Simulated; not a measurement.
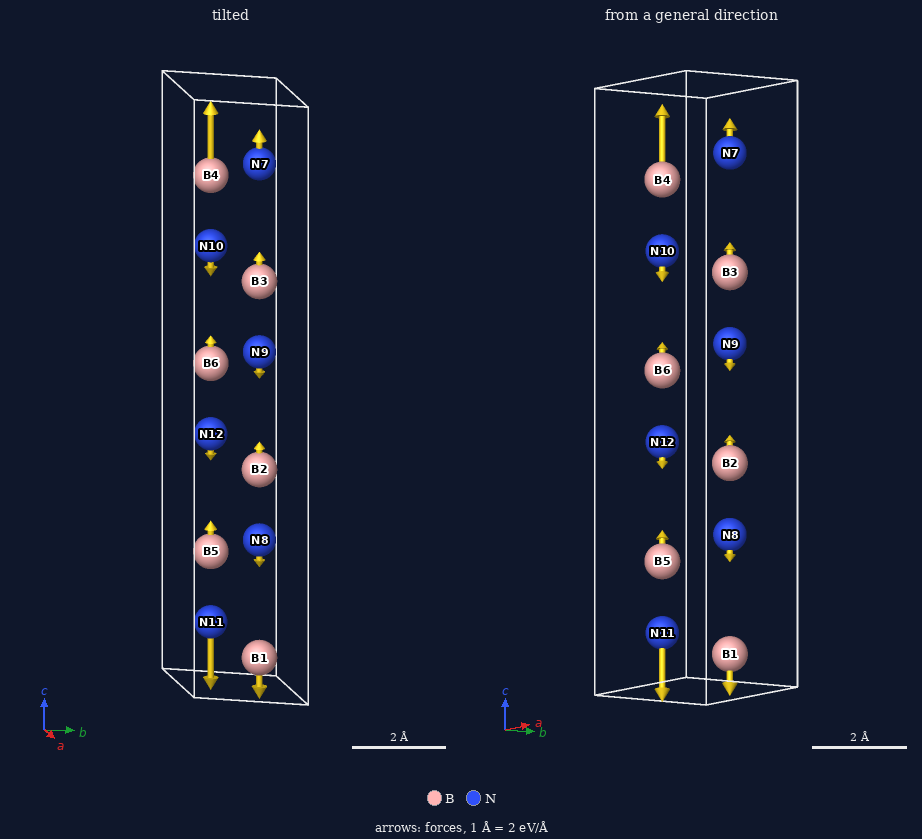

Spheres-only drawing of the structure, looking slightly off an axis and from a general direction. The simulation cell is drawn as a box. The arrows are the computed forces on the atoms.

System: BN. Setup: DFT PBEsol, scalar-relativistic, plane waves, PAW; an energy cutoff of 420 eV, k-point mesh 10×10×2, Gaussian smearing of 0.05 eV, no spin polarisation.

Could this be the end point of a relaxation?

Answer. No. The atoms still feel forces of up to about 2.6 eV/Å, far above a usual threshold of 0.01 to 0.03 eV/Å.

Its origin is a structure listed in the Materials Project. The cell was then strained or its atoms displaced on purpose. An electronic-structure calculation with the program was run on it.

Timing: a run of the PBEsol single point behind this (12 atoms in its input) took 1.5 s on 2 threads of Intel Xeon 6975P-C (Granite Rapids), with a peak memory of 0.38 GiB. The host was shared with other jobs. The program was a development build.
